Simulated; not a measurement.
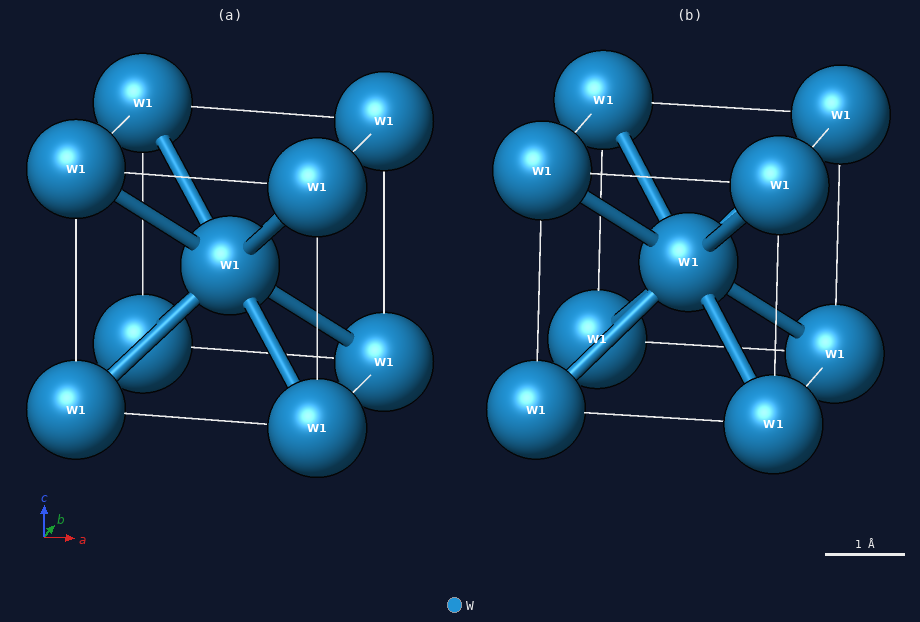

Left: a symmetric starting cell of W. Right: the same structure after one change, at the same scale. A ball-and-stick model of the conventional cell (2 times the calculation's cell), seen slightly off an axis. Lengths and directions refer to the drawn axes.

The calculation used DFT PBE, scalar-relativistic, plane waves, PAW. Set-up: plane-wave cutoff 420 eV; k-point mesh 18 × 18 × 18; occupations gaussian; smearing width 0.1 eV; no spin polarisation.

Q: What was changed?

A: The cell is strained by −5.0 % along [1 1 −1] and +1.0 % across it (volume −3.2 %), the atoms keeping their fractional coordinates. No relaxation follows. The starting cell wasn't computed here and needn't be at equilibrium, so the pressure needn't be due to the change alone.

Q: What does the change do?

A: Near-neighbour distances before and after: W–W 2.767 → 2.627 to 2.775 Å. The space group (tolerance 0.01 Å) goes from Im-3m (No. 229) to R-3m (No. 166). The pressure is 8.1 GPa (not all of it need come from the change, since the unchanged cell can be under pressure at this level too). The principal stresses (compression positive) are 22.4 GPa along [1 1 −1] and 1.0 GPa across it. All forces vanish by symmetry.

The PBE single point behind this took 8.2 s on one thread (processor not recorded). The program was a development build.
